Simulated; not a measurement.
**Be: density, localisation and related maps**

Input

```
crystal:
  lattice:
    - [-1.2531209513, 1.2531209513, 1.2531209513]
    - [1.2531209513, -1.2531209513, 1.2531209513]
    - [1.2531209513, 1.2531209513, -1.2531209513]
  atoms:
    - { symbol: Be, position: [0.0, 0.0, 0.0] }
hamiltonian:
  xc: pbe
  pseudopotentials: { kind: paw }
kpoints:
  mp_grid: { grid: [15, 15, 15] }
scf:
  occupations: { method: fermi_dirac, width: 0.05 }
output:
  forces: true
  stress: true
  eigenvalues: true
  write_density: true
  write_potential: true
  elf: true
  volumetric_format: npy
```

Launched as:

```sh
dft run input.yaml --threads 1 --pin off --max-ram 2560MiB --backend cpu --events-out ev --progress --plain --runs-dir out
```

Below, planes, directions and counts refer to the conventional cell (a = 2.51 Å, b = 2.51 Å, c = 2.51 Å, α = 90.00°, β = 90.00°, γ = 90.00°).

Space group Im-3m; a structure from a database of computed crystals, not necessarily the ambient phase.

These are results of an electronic-structure code, Kohn-Sham DFT of a periodic cell, PBE, built-in PAW, not measurements.

The density is the valence pseudo-density of a PAW calculation; it isn't the true density close to the nuclei.

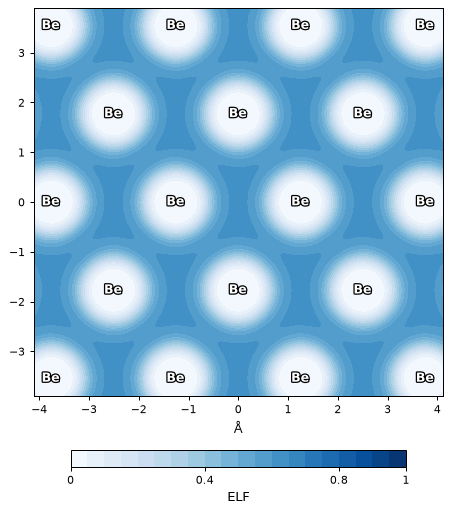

Figure 1. Electron localisation function on the (101̄) plane of the conventional cell.

Question: What does the map show?

Answer: The section cuts through Be sites. Be–Be (2.17 Å): the ELF reaches about 0.60 near the midpoint.

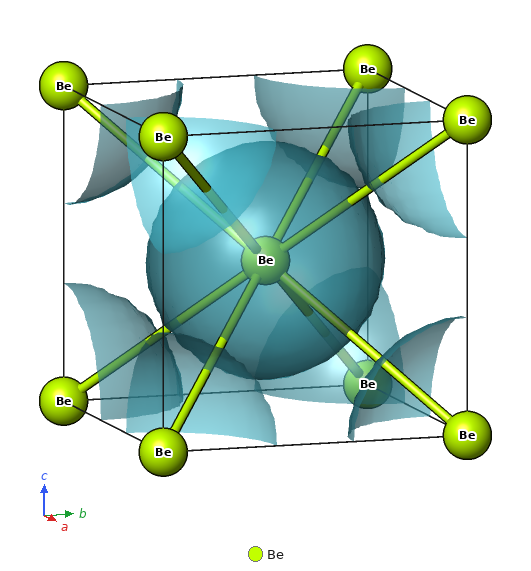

Figure 2. Isosurface of the ELF at 0.55 (cyan), seen slightly off an axis. Core shells and regions of very low density are left out. Sticks mark near contacts.

Question: Describe the localisation domains.

Answer: The surface consists of one network that runs through the whole crystal, counted in one cell of 2 atoms. Regions shared between cells count once. There are no localised bonds or lone pairs at this value.

Question: Does the calculation make it a metal, or give it a gap?

Answer: It has no gap at the Fermi level in this calculation.

Run time: a run of the PBE single point behind this needed 0.67 s of wall time on one thread of Intel Xeon at 2.3 GHz, with a peak memory of 0.28 GiB. The host was shared, so the time is rough. The program was a development build.
